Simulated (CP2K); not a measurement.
**Energy of MoS2 along an even scaling of the cell**

System: MoS2 (3 atoms in the cell).
Method: Kohn-Sham DFT of a periodic cell, PBEsol, GTH-PBE with UZH-TZVP basis, no spin polarisation (CP2K 2026.2).

The 6 runs differ only in the geometry, by an even scaling of the cell at fixed fractional positions. The structure derives from an entry of the Crystallography Open Database.

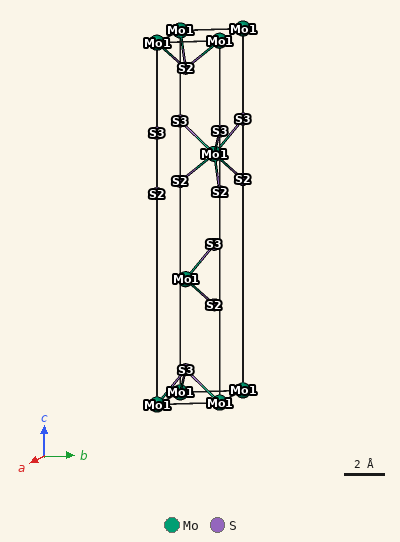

Figure 1. The structure of run 4 (ball-and-stick view of the cell 3 times as large as that of the calculation, set on its symmetry axes, seen slightly off an axis; atoms are numbered from 1 in the order of the input). An atom can appear more than once, as a periodic image.

## Input of run 4
```
&GLOBAL
  PROJECT mos2_eos
  RUN_TYPE ENERGY_FORCE
  PRINT_LEVEL LOW
&END GLOBAL
&FORCE_EVAL
  METHOD QS
  STRESS_TENSOR ANALYTICAL
  &DFT
    BASIS_SET_FILE_NAME BASIS_MOLOPT_UZH
    POTENTIAL_FILE_NAME POTENTIAL_UZH
    WFN_RESTART_FILE_NAME previous-RESTART.kp
    &MGRID
      CUTOFF 450
      REL_CUTOFF 60
      NGRIDS 4
    &END MGRID
    &QS
      METHOD GPW
      EPS_DEFAULT 1.0E-10
    &END QS
    &KPOINTS
      SCHEME MONKHORST-PACK 10 10 10
      GAMMA_CENTERED T
      SYMMETRY T
      SYMMETRY_BACKEND SPGLIB
    &END KPOINTS
    &SCF
      SCF_GUESS RESTART
      EPS_SCF 1.0E-6
      MAX_SCF 100
      ADDED_MOS 15
      CHOLESKY OFF
      EPS_EIGVAL 1.0E-7
      &DIAGONALIZATION ON
        ALGORITHM STANDARD
      &END DIAGONALIZATION
      &MIXING ON
        METHOD BROYDEN_MIXING
        ALPHA 0.4
        BETA 1.5
        NBUFFER 8
      &END MIXING
      &SMEAR ON
        METHOD FERMI_DIRAC
        ELECTRONIC_TEMPERATURE [K] 580.226
      &END SMEAR
    &END SCF
    &XC
      &XC_FUNCTIONAL
        &GGA_X_PBE_SOL
        &END GGA_X_PBE_SOL
        &GGA_C_PBE_SOL
        &END GGA_C_PBE_SOL
      &END XC_FUNCTIONAL
    &END XC
    &PRINT
      &KPOINTS ON
      &END KPOINTS
      &MULLIKEN ON
      &END MULLIKEN
      &MO ON
        ENERGIES T
        OCCUPATION_NUMBERS T
        &EACH
          QS_SCF 0
        &END EACH
        ADD_LAST NUMERIC
      &END MO
    &END PRINT
  &END DFT
  &SUBSYS
    &CELL
      ABC 6.4573911848 6.4573911847 6.4573911847
      ALPHA_BETA_GAMMA 28.5174997993 28.5174997999 28.5174998009
      PERIODIC XYZ
    &END CELL
    &COORD
      Mo  0.0000000000 0.0000000000 0.0000000000
      S   7.4247851763 1.8868622709 1.1363047705
      S   4.4513100577 1.1312123926 0.6812378720
    &END COORD
    &KIND Mo
      BASIS_SET TZVP-MOLOPT-PBE-GTH-q14
      POTENTIAL GTH-PBE-q14
    &END KIND
    &KIND S
      BASIS_SET TZVP-MOLOPT-PBE-GTH-q6
      POTENTIAL GTH-PBE-q6
    &END KIND
    &PRINT
      &ATOMIC_COORDINATES ON
      &END ATOMIC_COORDINATES
      &CELL ON
      &END CELL
    &END PRINT
  &END SUBSYS
  &PRINT
    &FORCES ON
    &END FORCES
    &STRESS_TENSOR ON
    &END STRESS_TENSOR
  &END PRINT
&END FORCE_EVAL
```

Command:
```bash
OMP_NUM_THREADS=1 cp2k.psmp -i mos2_eos.inp -o mos2_eos.out
```

Run 3 has the same physical settings and fractional positions; its lattice vectors (Å) are:
```
   6.371853    0.000000    0.000000
   5.598764    3.042096    0.000000
   5.598764    1.422815    2.688855
```

## Results, with one run withheld

```tsv
run	volume per atom (Å³)	free energy per atom, from the lowest run given (meV)	pressure (GPa)	gap on the mesh (eV)
1	16.664	56.63	14.30	0.84
2	17.019	29.82	10.00	0.87
3	17.373	?	?	?
4	18.083	0.00	−0.47	0.93
5	18.437	4.21	−3.28	0.95
6	18.792	14.32	−5.81	0.96
```

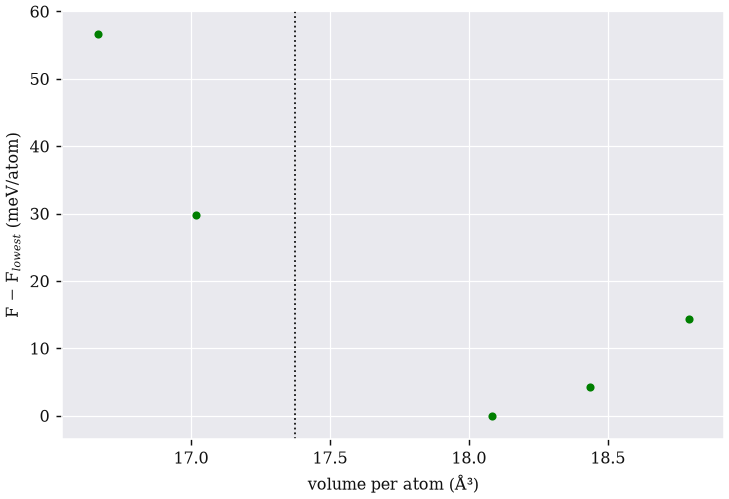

Figure 2. Free energy per atom of the runs given; the dotted line marks run 3.

Estimate the energy of run 3 from the others.

A cubic polynomial in V^(−2/3) (the Birch–Murnaghan form), fitted to the 5 runs given, misses them by at most 0.01 meV per atom. With x = V^(−2/3) − 0.14687 Å⁻², it reads F = 1.787 + 2614.8 x + 9.2115e+05 x² + 9.8976e+05 x³ (meV per atom). At run 3 it gives 12.07 meV per atom, and the run itself gives 12.03. The slope of the fit gives a pressure −dF/dV of 6.14 GPa there, and the run prints 6.14 GPa. The fit has its minimum at 18.028 Å³ per atom, where V d²F/dV² gives 153 GPa. Cell shape and fractional positions are held, so this is the stiffness under even scaling; the relaxed bulk modulus wasn't computed and can be far lower in a crystal of layers, chains or molecules like this one. The gap on the mesh goes, without turning, from 0.84 eV in run 1 to 0.96 eV in run 6; run 3 has 0.89 eV. These are gaps of this functional on this mesh, which can miss the band edges; they aren't the measured gap.

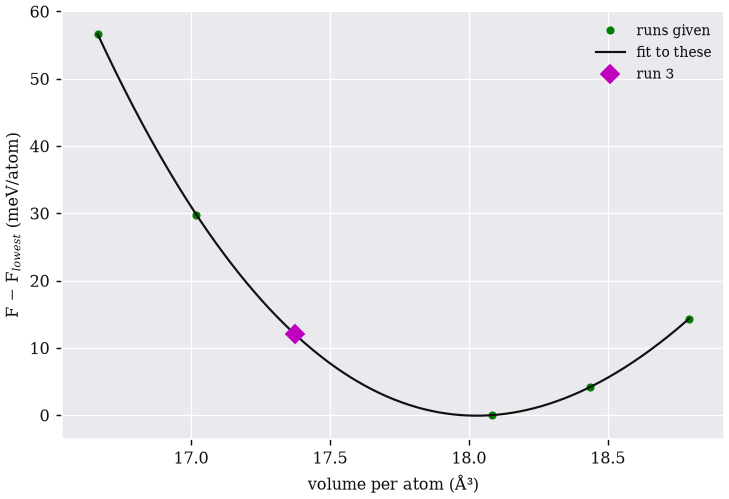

Figure 3. The fit and the withheld run.

## Some lines of the output (run 3)
```
[...]
 CELL| Volume [angstrom^3]:                                            52.120190
 CELL_REF| Volume [angstrom^3]:                                        52.120190
                        Smear method:                                FERMI_DIRAC
  Step     Update method      Time    Convergence         Total energy    Change
  Fermi energy:                                                 0.35761401998221
  Total energy:                                               -88.21649173099863
  Total energy (extrapolated to T->0):                        -88.21649170508435
 MO| E(Fermi):            0.357614 a.u.          9.731172 eV
 MO| Band gap:            0.119145 a.u.          3.242090 eV
 MO| Band gap:            0.116991 a.u.          3.183486 eV
 MO| Band gap:            0.115310 a.u.          3.137745 eV
 MO| Band gap:            0.121477 a.u.          3.305558 eV
 MO| Band gap:            0.106457 a.u.          2.896833 eV
 MO| Band gap:            0.110810 a.u.          3.015305 eV
```

Time and hardware: 6 timed runs behind this (PBEsol single point; inputs of 3 atoms) took 71 to 89 s of wall time each (median 83 s), on one thread of Arm Neoverse V2. The hosts were shared, so the times are rough.
